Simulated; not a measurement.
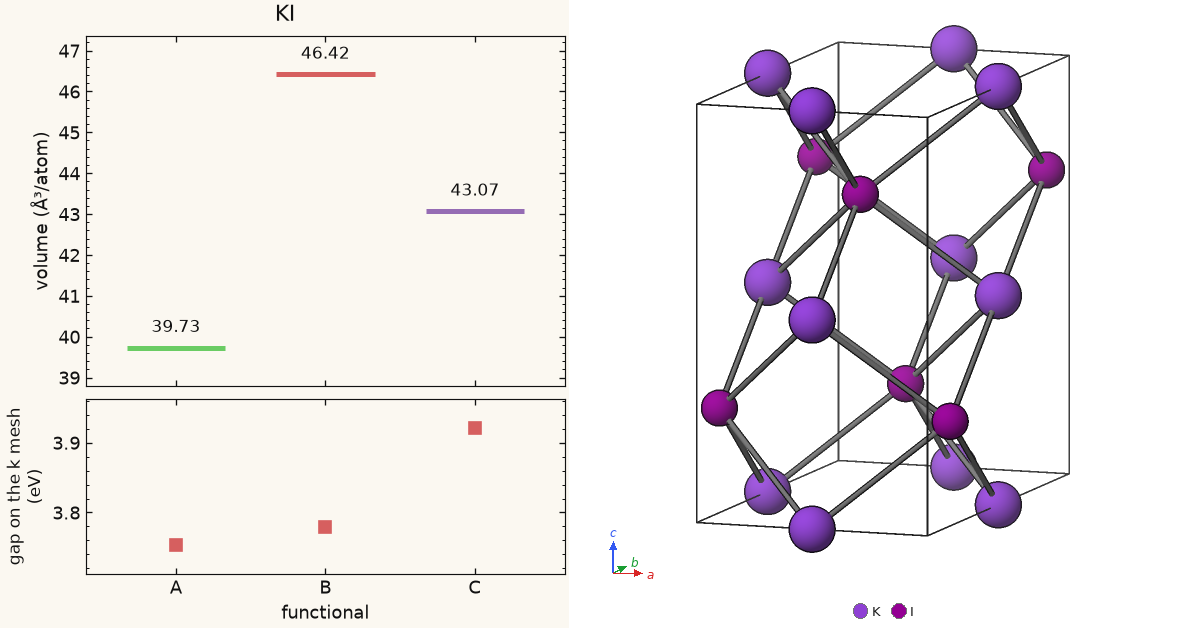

Plotted: volume by functional, with the gap on the k mesh below, for KI, space group Cmcm (No. 63). The labels are replaced by letters. In alphabetical order the cases are: LDA; PBE; PBE+D3(BJ). The conventional cell is drawn beside the plot.

The cell holds 4 atoms.

Method: volume and cell lengths of one structure relaxed by several density functionals; plane waves with PAW datasets, Γ-centred k mesh. All runs: no spin polarisation.

```
       setting     value
   occupations  Gaussian
smearing width   0.02 eV
```

The space group named is that of the starting cell.

### Which letter stands for which functional?

A: LDA (39.7 Å³/atom); B: PBE (46.4 Å³/atom); C: PBE+D3(BJ) (43.1 Å³/atom).

Cost: 3 of the runs behind this (inputs of 4 atoms) needed 28 to 35 s of wall time each, on one thread of Intel Xeon 6975P-C (Granite Rapids). The hosts were shared with other jobs. The program was a development build.
